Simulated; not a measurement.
System: YIn₇Ga₈As₁₆ (cell with a defect).

Input

```
crystal:
  lattice:
    - [0.0, 8.418163097, -5.9997409573]
    - [-8.418163097, 0.0, 5.9997409573]
    - [8.418163097, 0.0, 5.9997409573]
  atoms:
    - { symbol: "Y", position: [0.0, 0.0, 0.5] }
    - { symbol: In, position: [0.5, 0.75, 0.25] }
    - { symbol: In, position: [0.0, 0.25, 0.25] }
    - { symbol: In, position: [0.0, 0.75, 0.75] }
    - { symbol: In, position: [0.5, 0.5, 0.5] }
    - { symbol: In, position: [0.5, 0.0, 0.0] }
    - { symbol: In, position: [0.0, 0.5, 0.0] }
    - { symbol: In, position: [0.5, 0.25, 0.75] }
    - { symbol: Ga, position: [0.25, 0.75, 0.5] }
    - { symbol: Ga, position: [0.75, 0.5, 0.25] }
    - { symbol: Ga, position: [0.25, 0.0, 0.25] }
    - { symbol: Ga, position: [0.25, 0.5, 0.75] }
    - { symbol: Ga, position: [0.75, 0.25, 0.5] }
    - { symbol: Ga, position: [0.75, 0.75, 0.0] }
    - { symbol: Ga, position: [0.25, 0.25, 0.0] }
    - { symbol: Ga, position: [0.75, 0.0, 0.75] }
    - { symbol: As, position: [0.0, 0.0096357209, 0.7596357209] }
    - { symbol: As, position: [0.5, 0.7596357209, 0.5096357209] }
    - { symbol: As, position: [0.0, 0.2596357209, 0.5096357209] }
    - { symbol: As, position: [0.0, 0.7596357209, 0.0096357209] }
    - { symbol: As, position: [0.5, 0.5096357209, 0.7596357209] }
    - { symbol: As, position: [0.5, 0.0096357209, 0.2596357209] }
    - { symbol: As, position: [0.0, 0.5096357209, 0.2596357209] }
    - { symbol: As, position: [0.5, 0.2596357209, 0.0096357209] }
    - { symbol: As, position: [0.25, 0.9903642791, 0.4903642791] }
    - { symbol: As, position: [0.75, 0.7403642791, 0.2403642791] }
    - { symbol: As, position: [0.25, 0.2403642791, 0.2403642791] }
    - { symbol: As, position: [0.25, 0.7403642791, 0.7403642791] }
    - { symbol: As, position: [0.75, 0.4903642791, 0.4903642791] }
    - { symbol: As, position: [0.75, 0.9903642791, 0.9903642791] }
    - { symbol: As, position: [0.25, 0.4903642791, 0.9903642791] }
    - { symbol: As, position: [0.75, 0.2403642791, 0.7403642791] }
basis:
  ecutwfc: 420
  xc_grid: 2
kpoints:
  mp_grid: { grid: [3, 3, 3], shift: [0.0, 0.0, 0.0] }
hamiltonian:
  xc: pbe
scf:
  occupations: { method: gaussian, width: 0.1 }
output:
  forces: true
  stress: false
  eigenvalues: true
  write_density: true
  write_potential: true
  elf: true
  volumetric_format: npy
relax:
  adjacent_minimum: "off"
  f_tol: 0.025
  max_steps: 45
```

Command:

```sh
dft run input.yaml --threads 4 --pin off --max-ram 10240MiB --backend cpu --events-out ev --progress --plain --runs-dir out
```

The fields are those of the run's last geometry, not of the input's.

The calculation used DFT PBE, scalar-relativistic, plane waves, PAW.

Predict the valence pseudo-density and electron localisation function between the atoms.

Answer. Ga–As (2.50 Å): the density is about 0.46 e/Å³ at the midpoint, with its minimum of 0.4 e/Å³ about 1.1 Å from Ga; the ELF peaks at about 0.80 between the atoms.
In–As (2.64 Å): the density is about 0.41 e/Å³ at the midpoint; the ELF peaks at about 0.75 between the atoms.
Y–As (2.75 Å): ρ at the midpoint is about 0.37 e/Å³; the ELF is about 0.55 at the midpoint.

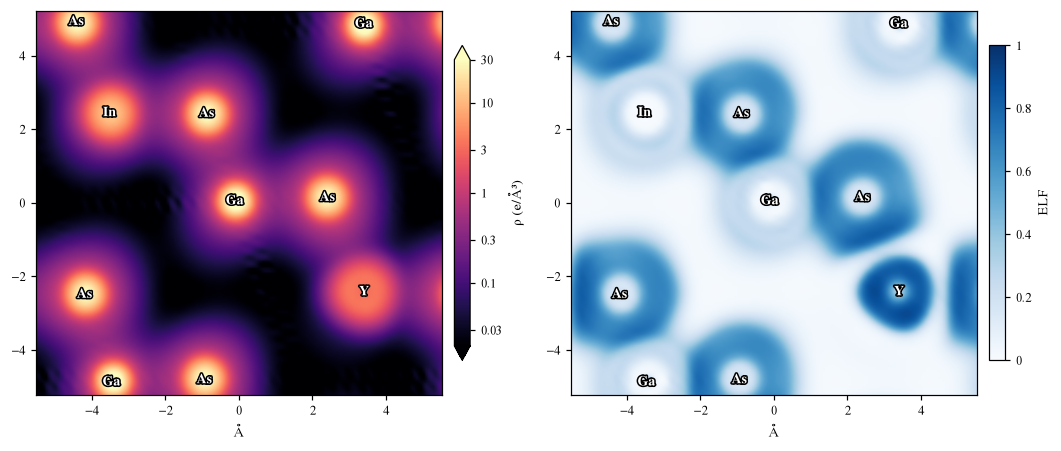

Computed valence pseudo-density and electron localisation function on the (010) plane of the calculation cell, in this order. 

Timing: the PBE relaxation behind this (32 atoms in its input) took 3 min of wall time on 4 threads of Intel Xeon Platinum 8488C (Sapphire Rapids), with a peak memory of 4.6 GiB. The host was shared with other jobs. The program was a development build.
